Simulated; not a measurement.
# ZrO₂: single-point calculation (part 2 of 2)

The same run, continued: ZrO₂ (21 atoms in the cell); DFT, PBEsol, plane waves, PAW, Ueff = 40 eV on Zr d, no spin polarisation; cutoff 420 eV, 1×1×9 k-mesh, Gaussian smearing of 0.05 eV. The structure derives from an entry of the Crystallography Open Database. Some settings of this run were made unusual or wrong on purpose.

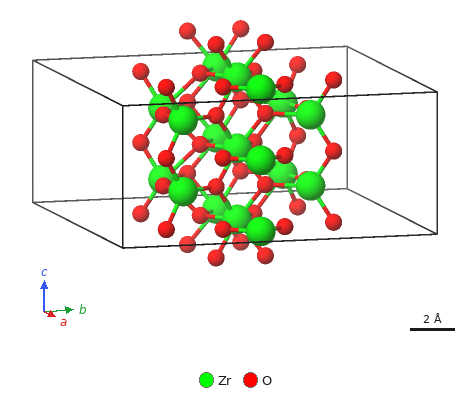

Figure 1. The structure as given in the input (ball-and-stick view of the 2 repeat of the cell, with the vacuum cut short, seen slightly off an axis; bonded neighbours outside the cell are drawn too). An atom can appear more than once, as a periodic image.

### Output, continued
```
--- Forces (eV/Å), atoms counted from 1 ---
  atom   1  Zr     5.04935011     0.00000000     0.00000000
  atom   2  O     -6.17215937     7.04083957     0.00000000
  atom   3  O      2.47658536    -4.81953664     0.00000000
  atom   4  O     -0.09032300     0.56576190     0.00000000
  atom   5  O     -2.07375672    -2.05211732     0.00000000
  atom   6  Zr     0.44234415     0.50306103     0.00000000
  atom   7  Zr     0.44234415    -0.50306103     0.00000000
  atom   8  O     -2.07375672     2.05211732     0.00000000
  atom   9  O     -0.09032300    -0.56576190     0.00000000
  atom  10  O      2.47658536     4.81953664     0.00000000
  atom  11  O     -6.17215937    -7.04083957     0.00000000
  atom  12  Zr     5.63812882    -1.07127166     0.00000000
  atom  13  Zr     5.63812882     1.07127166     0.00000000
  atom  14  O     -1.89477014    -1.07389353     0.00000000
  atom  15  O     -3.32144615     4.36548723     0.00000000
  atom  16  O     -0.78378529    -2.54712901     0.00000000
  atom  17  Zr    -7.77184361     0.00000000     0.00000000
  atom  18  Zr    14.28143394     0.00000000     0.00000000
  atom  19  O     -0.78378529     2.54712901     0.00000000
  atom  20  O     -3.32144615    -4.36548723     0.00000000
  atom  21  O     -1.89477014     1.07389353     0.00000000
  max |Σ_I F_I| component: 5.76e-4 eV/Å
--- Stress (GPa, compression-positive) ---
       19.534502       0.000000       0.000000
        0.000000      20.058267       0.000000
        0.000000       0.000000      28.085666
  P = ⅓ Tr σ = 22.5595 GPa (225.595 kbar)
--- Band table (eV; the first three rows and the last of 5) ---
  k-point 0: bands = ["-56.5084", "-55.3430", "-55.1851", "-54.1302", "-54.1225", "-53.8747", "-53.8727", "-34.4956", "-34.4464", "-34.4300", "-33.4485", "-33.2171", "-33.1339", "-33.0803", "-33.0556", "-32.8451", "-32.0958", "-32.0928", "-32.0111", "-31.9992", "-31.8674", "-31.8673", "-31.8429", "-31.8166", "-31.7243", "-31.7228", "-31.5990", "-31.5982", "-19.3194", "-18.2343", "-17.9667", "-17.2595", "-17.2390", "-16.6533", "-16.5971", "-16.4122", "-16.1431", "-16.0107", "-15.4463", "-15.3785", "-14.8080", "-14.8060", "-5.9693", "-5.5560", "-5.0646", "-4.9894", "-4.8518", "-4.5532", "-4.2090", "-4.1906", "-4.0020", "-3.7882", "-3.4869", "-3.4802", "-3.3158", "-3.3128", "-3.2395", "-3.1620", "-3.0292", "-2.8142", "-2.6172", "-2.4464", "-2.4323", "-2.3362", "-2.3357", "-2.3030", "-2.1252", "-1.8651", "-1.8077", "-1.3082", "-1.3048", "-1.2279", "-1.1535", "-1.1494", "-1.1482", "-1.0632", "-0.9591", "-0.9045", "-0.8824", "-0.8140", "-0.7399", "-0.7296", "-0.7024", "-0.7020", "-0.5391", "2.3987", "2.5603", "2.9528", "4.0569", "4.5375", "4.5412", "4.8923", "4.9208", "5.1831", "5.2022", "5.5763", "6.0079", "6.1434", "6.1802", "6.3192", "6.6347", "6.8216", "6.9431", "6.9735", "7.1115"]
  k-point 1: bands = ["-56.5269", "-55.3518", "-55.1981", "-54.1436", "-54.1345", "-53.8872", "-53.8839", "-34.4874", "-34.4685", "-34.4219", "-33.4369", "-33.1967", "-33.1336", "-33.0930", "-33.0603", "-32.8865", "-32.0864", "-32.0848", "-32.0030", "-31.9948", "-31.9066", "-31.9044", "-31.8280", "-31.8074", "-31.7167", "-31.7167", "-31.6439", "-31.6407", "-19.1994", "-18.1257", "-17.8218", "-17.2110", "-17.1457", "-16.6034", "-16.5428", "-16.3148", "-16.0411", "-15.9055", "-15.3071", "-15.2447", "-14.7412", "-14.7373", "-5.9170", "-5.4894", "-5.1011", "-4.9527", "-4.8332", "-4.5518", "-4.4051", "-4.2588", "-3.9541", "-3.7614", "-3.6206", "-3.5968", "-3.3913", "-3.3736", "-3.2133", "-3.1374", "-2.9825", "-2.7857", "-2.7319", "-2.5663", "-2.5171", "-2.4806", "-2.2081", "-2.1553", "-2.0952", "-1.8424", "-1.7112", "-1.5650", "-1.5552", "-1.3627", "-1.3345", "-1.1595", "-1.1073", "-1.0358", "-0.8829", "-0.8769", "-0.8676", "-0.8082", "-0.7847", "-0.7661", "-0.6827", "-0.6819", "-0.5194", "2.7783", "2.8704", "3.2196", "4.2724", "4.6640", "4.8347", "5.0969", "5.1214", "5.4112", "5.4247", "5.7315", "6.2051", "6.3122", "6.3224", "6.5665", "6.8183", "6.9835", "7.0988", "7.1521", "7.3078"]
  k-point 2: bands = ["-56.5544", "-55.3610", "-55.2126", "-54.1582", "-54.1472", "-53.9050", "-53.8905", "-34.5404", "-34.4723", "-34.4076", "-33.4159", "-33.2298", "-33.1575", "-33.1102", "-33.0195", "-33.0044", "-32.0830", "-32.0818", "-32.0474", "-32.0462", "-31.9519", "-31.9435", "-31.8229", "-31.8220", "-31.7558", "-31.7391", "-31.6979", "-31.6946", "-18.8652", "-17.8595", "-17.5124", "-17.0983", "-16.9405", "-16.5453", "-16.4414", "-16.0647", "-15.8071", "-15.6930", "-14.9823", "-14.9425", "-14.5946", "-14.5779", "-5.8892", "-5.3574", "-5.1752", "-4.9175", "-4.8195", "-4.6201", "-4.5509", "-4.4693", "-4.1868", "-3.8888", "-3.8068", "-3.7916", "-3.4701", "-3.3462", "-3.3037", "-3.1083", "-2.8955", "-2.8344", "-2.7982", "-2.6277", "-2.5900", "-2.4858", "-2.2725", "-2.1572", "-2.1012", "-2.0113", "-1.9347", "-1.8672", "-1.6869", "-1.5633", "-1.3319", "-1.2099", "-1.1947", "-0.9796", "-0.9596", "-0.9492", "-0.8145", "-0.7643", "-0.7035", "-0.6639", "-0.6169", "-0.6090", "-0.4939", "3.5183", "3.5404", "3.9660", "4.8673", "5.0177", "5.5653", "5.5729", "5.6890", "5.9324", "6.1047", "6.1888", "6.6555", "6.6681", "6.8601", "6.9595", "7.1374", "7.3227", "7.4520", "7.5398", "7.7019"]
  k-point 4: bands = ["-56.4973", "-55.3114", "-55.1400", "-54.0858", "-54.0803", "-53.8389", "-53.8151", "-34.7601", "-34.4604", "-34.3969", "-33.5357", "-33.3985", "-33.3029", "-33.1141", "-33.0904", "-32.9721", "-32.3756", "-32.3756", "-32.1179", "-32.1170", "-32.0493", "-32.0457", "-31.9303", "-31.9268", "-31.7462", "-31.7353", "-31.6841", "-31.6770", "-17.9098", "-17.4442", "-17.1380", "-16.9892", "-16.6599", "-16.5004", "-16.3862", "-15.5945", "-15.3839", "-15.3662", "-14.6232", "-14.6226", "-14.3850", "-14.3818", "-6.0335", "-5.5549", "-5.1411", "-5.0711", "-4.8942", "-4.8138", "-4.7159", "-4.6951", "-4.4451", "-4.1585", "-4.0205", "-3.9387", "-3.5965", "-3.3782", "-3.2926", "-3.2173", "-3.0614", "-2.8982", "-2.8049", "-2.7257", "-2.6377", "-2.5660", "-2.4493", "-2.4483", "-2.3545", "-2.1487", "-2.1050", "-1.8950", "-1.8488", "-1.6529", "-1.6359", "-1.5580", "-1.0799", "-1.0454", "-0.9587", "-0.9196", "-0.9092", "-0.5851", "-0.5843", "-0.5363", "-0.5343", "-0.5069", "0.0428", "2.0649", "5.0712", "5.1562", "6.0582", "6.2479", "6.5925", "6.7555", "6.8848", "7.2429", "7.3680", "7.5118", "7.6155", "7.7235", "7.7935", "8.1272", "8.1529", "8.2705", "8.2984", "8.6397", "8.6937"]
Occupation matrices written to [file]
```

The run was set up as follows.

### Input file
```yaml
crystal:
  lattice:
    - [16.2, 0.0, 0.0]
    - [0.0, 16.9, 0.0]
    - [0.0, 0.0, 3.2878823538]
  atoms:
    - { symbol: Zr, position: [0.4995258846, 0.5, 0.0] }
    - { symbol: O, position: [0.6688974998, 0.5869602219, 0.0] }
    - { symbol: O, position: [0.6286092785, 0.26410555, 0.0] }
    - { symbol: O, position: [0.5366397969, 0.5693861997, 0.5] }
    - { symbol: O, position: [0.4797930704, 0.2979467921, 0.5] }
    - { symbol: Zr, position: [0.3590113836, 0.669187496, 0.5] }
    - { symbol: Zr, position: [0.3590113836, 0.330812504, 0.5] }
    - { symbol: O, position: [0.4797930704, 0.7020532079, 0.5] }
    - { symbol: O, position: [0.5366397969, 0.4306138003, 0.5] }
    - { symbol: O, position: [0.6286092785, 0.73589445, 0.0] }
    - { symbol: O, position: [0.6688974998, 0.4130397781, 0.0] }
    - { symbol: Zr, position: [0.5974215305, 0.6797758735, 0.5] }
    - { symbol: Zr, position: [0.5974215305, 0.3202241265, 0.5] }
    - { symbol: O, position: [0.27066792, 0.4249485689, 0.5] }
    - { symbol: O, position: [0.3213338055, 0.7210732807, 1.0] }
    - { symbol: O, position: [0.399880178, 0.4244539382, 1.0] }
    - { symbol: Zr, position: [0.2971695949, 0.5, 1.0] }
    - { symbol: Zr, position: [0.7367010409, 0.5, 0.0] }
    - { symbol: O, position: [0.399880178, 0.5755460618, 1.0] }
    - { symbol: O, position: [0.3213338055, 0.2789267193, 1.0] }
    - { symbol: O, position: [0.27066792, 0.5750514311, 0.5] }
basis:
  ecutwfc: 420
kpoints:
  mp_grid: { grid: [1, 1, 9] }
hamiltonian:
  xc: pbesol
  hubbard: { sites: [{ species: Zr, l: d, u_eff: 40.0 }] }
scf:
  occupations: { method: gaussian, width: 0.05 }
  max_iter: 75
output:
  forces: true
  eigenvalues: true
  stress: true
```

Launched with:
```bash
dft run input.yaml --threads 4 --pin off --max-ram 11264MiB --backend cpu --events-out ev --progress --plain --runs-dir out
```

### What the run reported

- outcome: converged
- electrons treated: 168
- free energy: −36626.0334 eV
- Fermi energy: −0.513 eV
- gap on the k-point mesh: none (metallic)
- largest force (length of the vector): 14.281 eV/Å
- hardware: 4 threads of Arm Neoverse V2, 24 GiB of memory available, shared host
- wall time: 63 s (CPU time 4 min)
- peak memory: 2.2 GiB

### What went wrong

A setting was made wrong on purpose: an enormous or negative U (`hamiltonian.hubbard`). Such a U drives the occupations to unphysical values. The program still converged, but the numbers can't be taken as results for the intended system.
